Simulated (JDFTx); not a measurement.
# A series of single points on AlN

System: AlN (F-43m, 2 atoms in the cell).
Method: Kohn-Sham DFT of a periodic cell, LDA, PseudoDojo-SR-LDA-0.4.1-standard, no spin polarisation (JDFTx 1.7.0 (patched build)).

The 7 runs differ only in the geometry, by an even scaling of the cell at fixed fractional positions. The structure derives from a Materials Project entry.

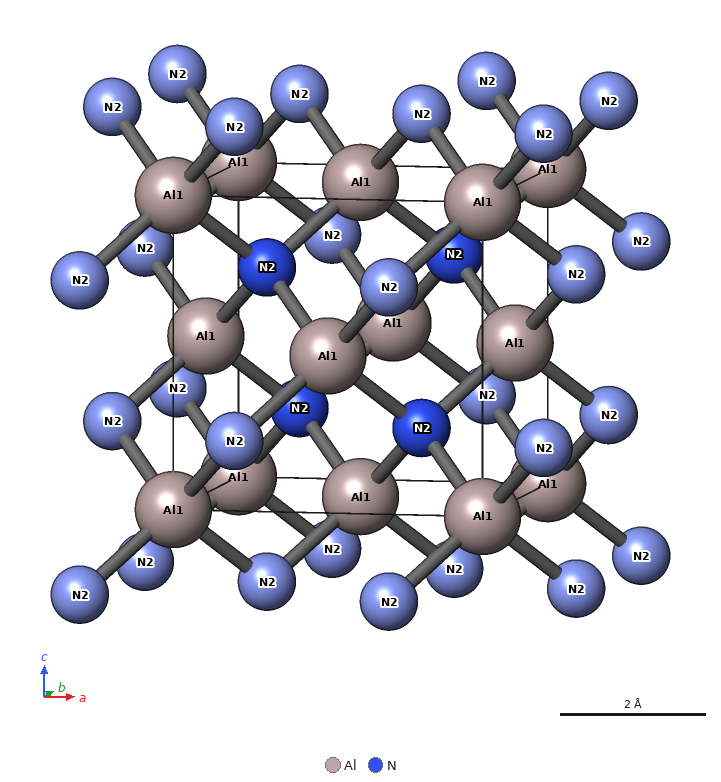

Figure 1. The structure of run 4 (ball-and-stick view of the cell 4 times as large as that of the calculation, set on its symmetry axes, seen slightly off an axis; neighbours outside the cell are drawn fainter; atoms are numbered from 1 in the order of the input). An atom can appear more than once, as a periodic image.

## Input of run 4
```
lattice \
    0.0000000000     4.1271496856     4.1271496856 \
    4.1271496856     0.0000000000     4.1271496856 \
    4.1271496856     4.1271496856     0.0000000000
coords-type Lattice
ion Al     0.0000000000     0.0000000000     0.0000000000 1
ion N      0.2500000000     0.2500000000     0.2500000000 1

ion-species pseudo/Al.upf
ion-species pseudo/N.upf
elec-cutoff 42 336
elec-ex-corr lda-PW
kpoint-folding 10 10 10
elec-smearing Fermi 0.0018374661
elec-n-bands 9
electronic-SCF nIterations 100 energyDiffThreshold 1e-09
electronic-minimize nIterations 30 energyDiffThreshold 1e-7
forces-output-coords Cartesian

dump-name run.$VAR
dump End Ecomponents EigStats BandEigs Kpoints Forces Stress
```

Command:
```bash
jdftx -c 1 -i AlN.in -o AlN.out
```

Run 5 differs from it as follows:
```diff
-    0.0000000000     4.1271496856     4.1271496856 \
-    4.1271496856     0.0000000000     4.1271496856 \
-    4.1271496856     4.1271496856     0.0000000000
+    0.0000000000     4.1544825992     4.1544825992 \
+    4.1544825992     0.0000000000     4.1544825992 \
+    4.1544825992     4.1544825992     0.0000000000
```

## Results, with one run withheld

| run | volume per atom (Å³) | free energy per atom, from the lowest run given (meV) | pressure (GPa) | gap on the mesh (eV) |
| --- | --- | --- | --- | --- |
| 1 | 9.792 | 9.75 | 8.56 | 3.29 |
| 2 | 10.001 | 1.83 | 3.65 | 3.28 |
| 3 | 10.209 | 0.00 | −0.79 | 3.27 |
| 4 | 10.417 | 3.67 | −4.81 | 3.26 |
| 5 | 10.626 | ? | ? | ? |
| 6 | 10.834 | 25.46 | −11.74 | 3.24 |
| 7 | 11.042 | 42.68 | −14.73 | 3.23 |

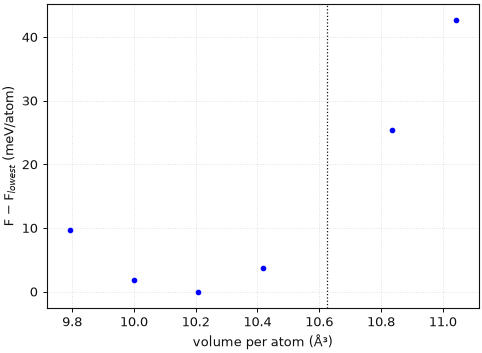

Figure 2. Free energy per atom of the runs given; the dotted line marks run 5.

Fit the runs given and predict run 5.

A cubic polynomial in V^(−2/3) (the Birch–Murnaghan form), fitted to the 6 runs given, misses them by at most 0.01 meV per atom. With x = V^(−2/3) − 0.21033 Å⁻², it reads F = 2.3084 − 1779.9 x + 3.313e+05 x² − 1.3308e+05 x³ (meV per atom). At run 5 it gives 12.33 meV per atom, and the run itself gives 12.31. The slope of the fit gives a pressure −dF/dV of −8.44 GPa there, and the run prints −8.45 GPa. The fit has its minimum at 10.171 Å³ per atom, where V d²F/dV² gives 210 GPa: the bulk modulus at this level, since symmetry fixes the shape and the positions. The gap on the mesh goes, without turning, from 3.29 eV in run 1 to 3.23 eV in run 7; run 5 has 3.25 eV. These are gaps of this functional on this mesh, which can miss the band edges; they aren't the measured gap.

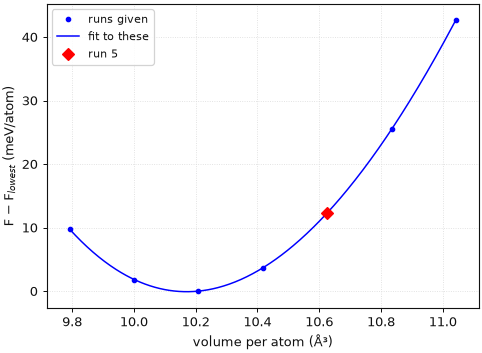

Figure 3. The fit and the withheld run.

## Some lines of the output (run 5)
```
[...]
unit cell volume = 143.41
     Etot =      -12.2363263512514671
        F =      -12.2363263512514671
	HOMO-LUMO gap: +0.119368
	Optical gap  : +0.149494 at state 0 ( [ +0.000000 +0.000000 +0.000000 ] spin 0 )
```

Run times: 7 timed runs behind this (LDA equation of state; inputs of 2 atoms) took 26 to 30 s of wall time each (median 28 s), on one thread of Intel Xeon Platinum 8488C (Sapphire Rapids). The hosts were shared, so the times are rough.
